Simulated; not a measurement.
## Electronic structure of Ga$_{2}$O$_{3}$ in real space

Input file:

```
crystal:
  lattice:
    - [6.0661391547, -1.5043623772, -0.0026304686]
    - [6.0661391547, 1.5043623772, -0.0026304686]
    - [-1.3698023029, 0.0, 5.6779835522]
  atoms:
    - { symbol: Ga, position: [0.3414236716, 0.3414236716, 0.6843122148] }
    - { symbol: Ga, position: [0.6585763284, 0.6585763284, 0.3156877852] }
    - { symbol: Ga, position: [0.9072289688, 0.9072289688, 0.2017713127] }
    - { symbol: Ga, position: [0.0927710312, 0.0927710312, 0.7982286873] }
    - { symbol: O, position: [0.5044158742, 0.5044158742, 0.746128426] }
    - { symbol: O, position: [0.4955841258, 0.4955841258, 0.253871574] }
    - { symbol: O, position: [0.8274178591, 0.8274178591, 0.4379403488] }
    - { symbol: O, position: [0.1725821409, 0.1725821409, 0.5620596512] }
    - { symbol: O, position: [0.1665664389, 0.1665664389, 0.1104191579] }
    - { symbol: O, position: [0.8334335611, 0.8334335611, 0.8895808421] }
kpoints:
  mp_grid: { grid: [8, 8, 4] }
  band_path:
    path:
      - [0.0, 0.0, 0.0]
      - [-0.266303588, 0.266303588, 0.0]
      - [-0.733696412, -0.266303588, 0.0]
      - [-0.5, -0.5, 0.0]
      - [-0.5, -0.5, 0.5]
      - [-0.7419050365, -0.2580949635, 0.5]
      - [-0.2580949635, 0.2580949635, 0.5]
      - [0.0, 0.0, 0.5]
      - [-0.5, 0.0, 0.5]
      - [0.442708, -0.447917, -0.5]
    npoints: 1
hamiltonian:
  xc: r2scan
scf:
  occupations: { method: fixed }
  n_extra_bands: 6
output:
  forces: true
  stress: true
  eigenvalues: true
  write_density: true
  write_potential: true
  elf: true
  volumetric_format: npy
```

Launched as:

```sh
dft run input.yaml --threads 2 --pin off --max-ram 20275MiB --backend cpu --events-out ev --progress --plain --runs-dir out
```

Below, planes, directions and counts refer to the conventional cell (a = 12.13 Å, b = 3.01 Å, c = 5.84 Å, α = 90.00°, β = 103.59°, γ = 90.00°).

Space group C2/m; a cell that goes back to a database of computed crystals (as listed there, or changed since), not necessarily the ambient phase; started from the database structure prototype, which need not be the ambient phase; changed on purpose from its base cell (epitaxial xy strain -1.0%); computed pressure about 2 GPa in this cell.

Method: DFT, r2SCAN, plane waves, PAW.

Core electrons are frozen (PAW), and the valence fields are smoothed inside the atomic spheres.

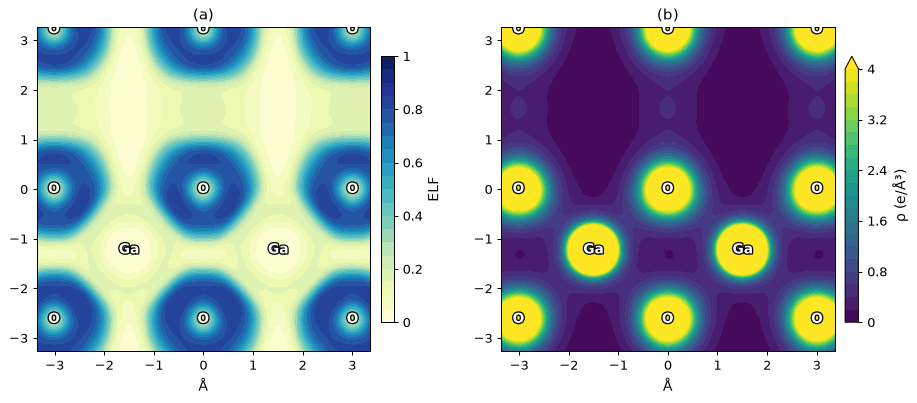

Figure 1. (a) ELF; (b) valence charge density (pseudo) on the (100) plane of the conventional cell.

Question: Interpret the plot.

Answer: The plane passes through Ga and O nuclei. Atoms just off the plane (Ga, 0.9 Å away) can leave unmarked features too. Ga–O (1.94 Å): the density is about 0.67 e/Å³ at the midpoint; the ELF peaks at about 0.85 in the valence shell of O, 0.6 Å from its nucleus, and is about 0.35 at the midpoint. Ga–O (2.06 Å): the density is about 0.51 e/Å³ at the midpoint; the ELF peaks at about 0.85 in the valence shell of O, 0.6 Å from its nucleus, and is about 0.30 at the midpoint: no localised pair shows between them. Between the atoms the lowest density in this plane is 0.03 e/Å³.

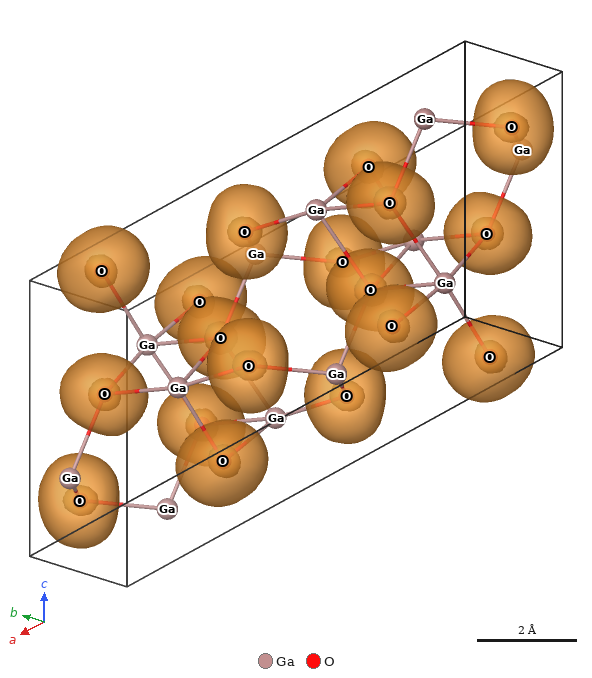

Figure 2. Isosurface of the ELF at 0.65 (orange), seen at an oblique angle. Core shells and regions of very low density are left out. Sticks mark near contacts.

Question: What do the ELF domains correspond to?

Answer: The surface consists of twelve regions wrapped around O (the valence shell of each), counted in one cell of 20 atoms. Any copies at cell faces, edges or corners count once. Along the contacts the grid gives the following. Ga–O (1.83 Å): the ELF peaks at about 0.80 in the valence shell of O, 0.6 Å from its nucleus, and is about 0.40 at the midpoint. Ga–O (1.92 Å): the ELF peaks at about 0.85 in the valence shell of O, 0.6 Å from its nucleus, and is about 0.35 at the midpoint.

Question: Does the calculation give a band gap?

Answer: It is gapped, with a Kohn–Sham gap of 3.1 eV on the k-point mesh, an upper bound to the gap of this method.

Cost: the r2SCAN single point behind this (10 atoms in its input) took 25 s of wall time on 2 threads of AMD EPYC 7R13 (Zen 3), with a peak memory of 1 GiB. The host was shared with other jobs. The program was a development build.
